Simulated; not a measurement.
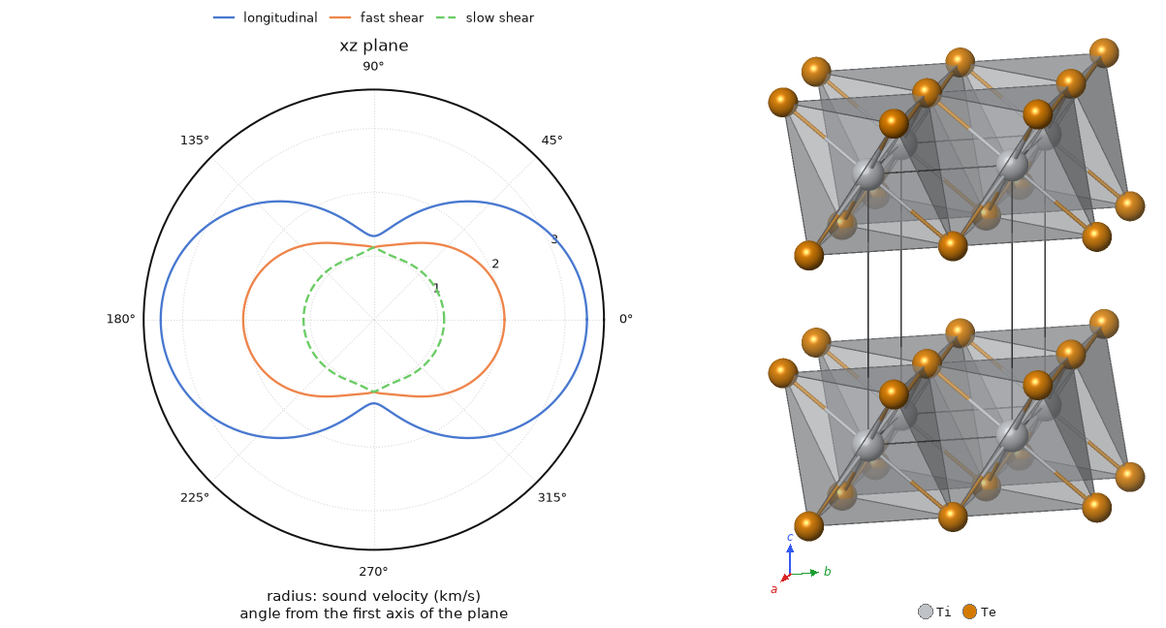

The picture above shows the sound velocities against the direction of travel in the xz plane, from the elastic constants and the density for TiTe₂, space group P-3m1 (No. 164). The cell is drawn beside the plot.

Structure:
```xyz
3
Lattice="3.7664 0.0000 0.0000 -1.8832 3.2618 0.0000 0.0000 0.0000 6.9190" Properties=species:S:1:pos:R:3 pbc="T T T"
Ti    0.0000    0.0000    0.0000
Te    1.8832    1.0873    1.7344
Te    0.0000    2.1746    5.1846
```

Calculation: elastic stress-strain coefficients at zero temperature from small strains of the given cell, Voigt order xx yy zz yz xz xy, Cartesian axes of the cell vectors; plane waves with PAW datasets, Γ-centred k mesh. Level: PBE, no spin polarisation.

wave cutoff 420 eV; k mesh 12×12×8; occupations Fermi–Dirac; smearing width 0.15 eV; ions relaxed; strain amplitude 0.005.

Q: How fast does sound travel along the Cartesian axes?

A: Along x the longitudinal wave runs at 3.34 km/s and the transverse ones at 2.05 and 1.10 km/s; along y the longitudinal wave runs at 3.35 km/s and the transverse ones at 2.03 and 1.12 km/s; along z the longitudinal wave runs at 1.31 km/s and the transverse ones at 1.13 and 1.13 km/s; along x + y they run at 3.34, 2.04 and 1.11 km/s (density 5.92 g/cm³).

Note: metal sensitive to the k mesh; weakly bound, no dispersion correction.

The PBE elastic-constant run behind this (3 atoms in its input) took 17 min on one thread of Intel Xeon Platinum 8259CL (Skylake/Cascade Lake), with a peak memory of 0.97 GiB. Command: `dft run input.yaml --threads 1 --pin off --max-ram 3072MiB --backend cpu --events-out ev --progress --plain --runs-dir out`. The host was shared, so the time is rough. The program was a development build.
